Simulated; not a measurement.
```
CELL_PARAMETERS angstrom
0.00000 -2.17805 -2.17805
0.00000 2.17805 -2.17805
4.22934 0.00000 0.00000
ATOMIC_POSITIONS crystal
Si 0.50000 0.00000 0.25000
Si 0.00000 0.50000 0.75000
C 0.50000 0.50000 0.50000
C 0.00000 0.00000 0.00000
```

Space group I-4m2; a cell that goes back to a database of computed crystals (as listed there, or changed since), not necessarily the ambient phase; started from the database structure prototype, which need not be the ambient phase; changed on purpose from its base cell (uniaxial x strain -2.9%); computed pressure about 11 GPa in this cell.

These are results of an electronic-structure code, DFT, PBE, plane waves, PAW, not measurements.

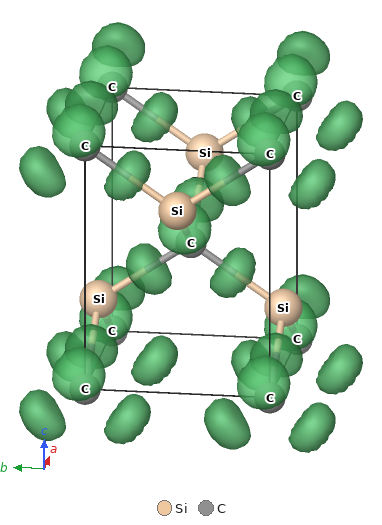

SiC. Isosurface of the electron localisation function at 0.85 (green), seen at an oblique angle. Core shells and regions of very low density are left out. Sticks mark near contacts.

Core electrons are frozen (PAW), and the valence fields are smoothed inside the atomic spheres.

> What do the ELF domains correspond to?

The ELF exceeds this value in eight regions between bonded C–Si atoms (shared pairs), counted in one cell of 4 atoms. Regions shared between cells count once. Profiles from the grid: Si–C (1.87 Å): the ELF peaks at about 0.95 between the atoms (a covalent bond).

The PBE single point behind this (2 atoms in its input) needed 0.92 s on 4 threads of Arm Neoverse V1, with a peak memory of 0.29 GiB. Launch command: `dft run input.yaml --threads 4 --pin off --max-ram 4608MiB --backend cpu --events-out ev --progress --plain --runs-dir out`. The host was shared, and the program was a development build.
